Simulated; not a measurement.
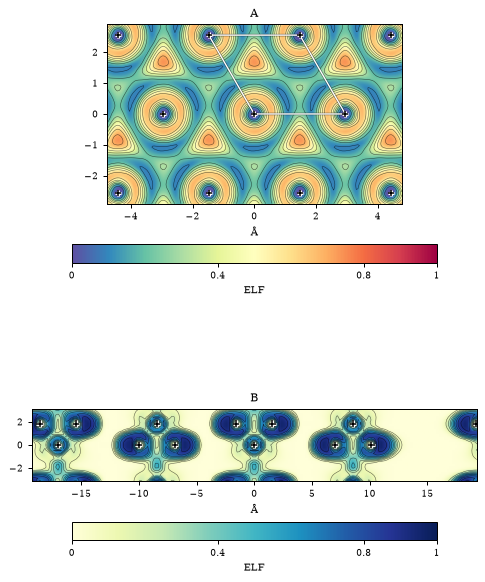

The electron localisation function of 2 systems, each on a plane through atoms (crosses mark nuclei in the plane).

Level of theory: Kohn-Sham DFT of a periodic cell, revPBE, built-in PAW.

System 1: WS₂, the (110) plane of the conventional cell. Space group P-3m1; a cell that goes back to a database of computed crystals (as listed there, or changed since), not necessarily the ambient phase.

```xyz
12
Lattice="3.2046 0.0000 0.0000 -1.6023 2.7753 0.0000 0.0000 0.0000 37.8640" Properties=species:S:1:pos:R:3 pbc="T T T"
W     0.0000    1.8502   23.1595
W     0.0000    1.8502    6.1226
W     1.6023    0.9251   31.7414
W     1.6023    0.9251   14.7045
S     0.0000    1.8502   33.3131
S     0.0000    1.8502   16.2762
S     1.6023    0.9251   24.7313
S     1.6023    0.9251    7.6943
S     0.0000    1.8502   30.1697
S     0.0000    1.8502   13.1328
S     1.6023    0.9251   21.5878
S     1.6023    0.9251    4.5509
```

System 2: Ti, the (001) plane of the conventional cell. Space group P6₃/mmc.

```cif
data_structure
_symmetry_space_group_name_H-M 'P 1'
_symmetry_Int_Tables_number 1
_cell_length_a 2.9500
_cell_length_b 2.9500
_cell_length_c 4.6800
_cell_angle_alpha 90.000
_cell_angle_beta 90.000
_cell_angle_gamma 120.000
_cell_volume 35.27
loop_
_atom_site_label
_atom_site_type_symbol
_atom_site_fract_x
_atom_site_fract_y
_atom_site_fract_z
_atom_site_occupancy
Ti1 Ti 0.66667 0.33333 0.75000 1
Ti2 Ti 0.33333 0.66667 0.25000 1
```

Which map belongs to which system?

Panel A is system 2, Ti: the plane holds Ti. Ti–Ti (2.95 Å): the ELF is about 0.25 at the midpoint; no shared electron pair shows on this line. Panel B is system 1, WS₂: the plane holds W and S. W–S (2.43 Å): the ELF peaks at about 0.85 in the valence shell of S, 0.8 Å from its nucleus, and is about 0.50 at the midpoint.

Wall-clock times: revPBE band structure (2 atoms), 1.5 s on 2 threads; revPBE cell relaxation (12 atoms), 2.1 min on 4 threads. They ran on Arm Neoverse V1. Launch command of the longer: `dft run input.yaml --threads 4 --pin off --max-ram 11264MiB --backend cpu --events-out ev --progress --plain --runs-dir out`. The times give a sense of scale, and aren't a controlled comparison. The hosts were shared, and the program was a development build.
